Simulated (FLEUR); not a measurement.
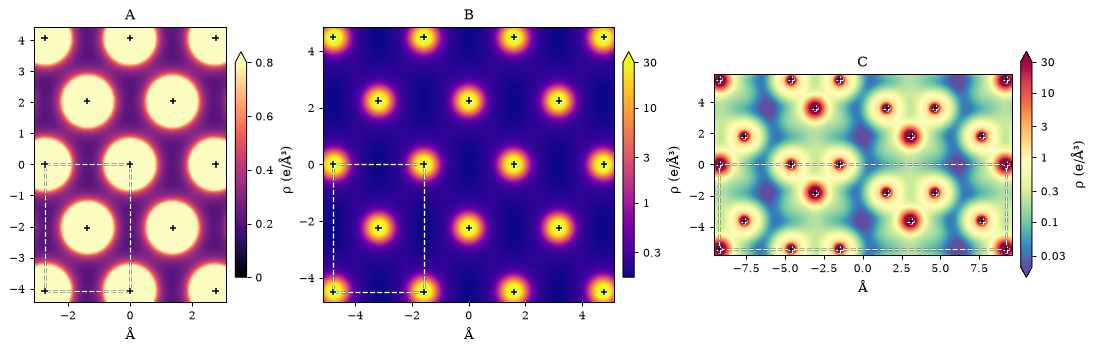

The total electron density of 3 systems, each on a plane through atoms (crosses mark nuclei in the plane).

All numbers below come from Kohn-Sham DFT of a periodic cell, PBE, all-electron (FLEUR).

System 1: WS2, the (110) plane of the conventional cell. Space group R3m; not relaxed (largest force 0.6 eV/Å).

System 2: Cu, the (110) plane of the conventional cell. Space group I4/mmm; a cell that goes back to a database of computed crystals (as listed there, or changed since), not necessarily the ambient phase.

System 3: Al, the (11̄0) plane of the conventional cell. Space group Im-3m; a cell that goes back to a database of computed crystals (as listed there, or changed since), not necessarily the ambient phase.

```xyz
2
Lattice="3.1824 0.0000 0.0000 0.0000 3.1824 0.0000 0.0000 0.0000 3.1824" Properties=species:S:1:pos:R:3 pbc="T T T"
Al    0.0000    0.0000    0.0000
Al    1.5912    1.5912    1.5912
```

Match each panel to its system.

Panel A is system 2, Cu: the plane holds Cu. Cu–Cu (2.46 Å): the density is about 0.31 e/Å³ at the midpoint. Panel B is system 3, Al: the plane holds Al. Al–Al (2.76 Å): the density is about 0.22 e/Å³ at the midpoint. Panel C is system 1, WS2: the plane holds W and S. W–S (2.39 Å): ρ at the midpoint is about 0.65 e/Å³.

Cost: 3 timed runs behind this (PBE single point) needed 13 s to 18 min of wall time each, on one thread of Arm Neoverse V1 or Intel Xeon Platinum 8375C (Ice Lake). Launch command of the longest: `inpgen -f crystal.txt -profile fastHighL; fleur`. The hosts were shared with other jobs.
